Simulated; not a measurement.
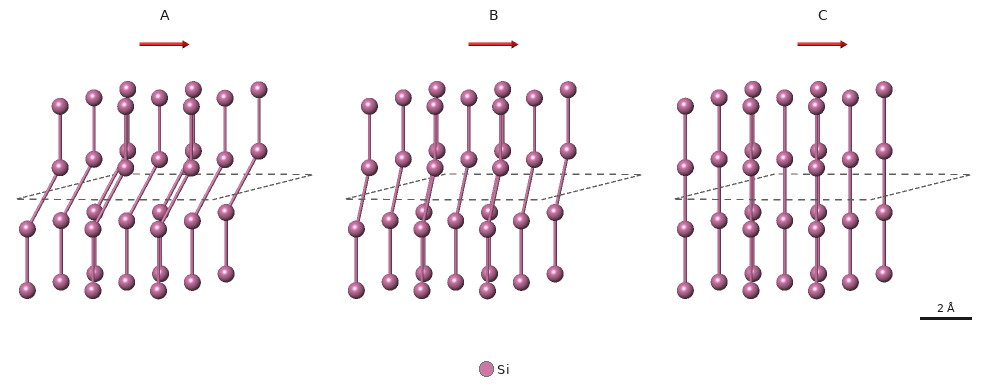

A crystal of Si (P6/mmm): the crystal above a cut along the (0 0 1) plane of the conventional cell (between a plane of Si below and one of Si above, 2.47 Å apart) is slid rigidly by fractions of an in-plane lattice vector 2.61 Å long (a generalised stacking fault). One cut stands in each cell, which starts 9.9 Å high; nothing is relaxed, and the dashed outline marks the cut, the arrow on top the direction of slip. A ball-and-stick model of the layers on both sides of the cut, seen from the side, nearly along the cut plane.

Computed with an electronic-structure code, DFT LDA, scalar-relativistic, plane waves, PAW. Settings: plane-wave cutoff 420 eV; k-point mesh 26 × 26 × 6; occupations gaussian; smearing width 0.15 eV; no spin polarisation. Energies (free energies at the smearing named) are counted from the relaxed crystal.

Q: Order these geometries by energy, lowest first.

A: Lowest first: C (the slip 0.00, 0 mJ/m²), B (the slip 0.20, 247 mJ/m²), A (the slip 0.50, 845 mJ/m²). Over the whole scan: the curve starts and ends at zero, since a full lattice vector restores the crystal. Its highest computed point is 845 mJ/m² at slip 0.50, which the unstable stacking-fault energy of this rigid path equals or slightly exceeds. No local minimum shows among the points, so there is no metastable fault on this line. The path is symmetric about half-way. Relaxation across the fault would lower the values.

Cost: 6 of the runs behind this (LDA single point; inputs of 4 atoms) needed 9.1 to 35 s of wall time each (median 29 s), on 2 threads of Intel Xeon Platinum 8259CL (Skylake/Cascade Lake). Launch command: `dft run input.yaml --threads 2 --pin off --max-ram 5120MiB --backend cpu --events-out ev --progress --plain --runs-dir out`. The hosts were shared, so the times are rough. The program was a development build.
